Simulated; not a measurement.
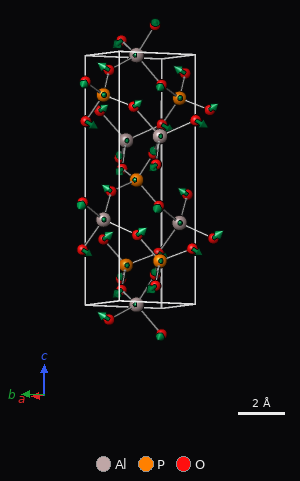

A relaxation of crystalline AlPO4 (set up in P3_121). The starting structure is drawn; green arrows show the displacements, magnified 10 times.

A ball-and-stick model of the cell of the calculation, seen from a free direction.

Computed with an electronic-structure code, DFT, PBE, plane-wave PAW, default files, scalar-relativistic. Settings: plane-wave cutoff 420 eV; k-point mesh 5 × 5 × 2; occupations fermi dirac; smearing width 0.02 eV; no spin polarisation; atoms relaxed in a fixed cell; force threshold 0.02 eV/Å; at most 60 steps.

Q: Atoms of which element are displaced furthest, and by how much?

A: Oxygen: up to 0.070 Å, against 0.022 Å for phosphorus.

Q: What happened in the run?

A: Over 5 geometry steps the energy falls by 10.1 meV per atom. The largest force component goes from 0.82 to 0.0081 eV/Å. The largest moves, 0.070 Å, are those of O atoms. By element the largest moves are O 0.070 Å, P 0.022 Å, Al 0.019 Å. The lattice vectors keep their values. Some distances before and after: Al–O 1.718 → 1.747 Å, O–P 1.517 → 1.540 Å, Al–O 1.743 → 1.755 Å. Bond angles that change, for instance: Al–O–P 143.0° → 139.0°, Al–O–P 141.3° → 138.3°. The space group stays P3_121 (No. 152). The run took 56 s on 1 thread of Intel(R) Xeon(R) Platinum 8488C (Sapphire Rapids), on a shared host, peak memory 0.61 GiB.
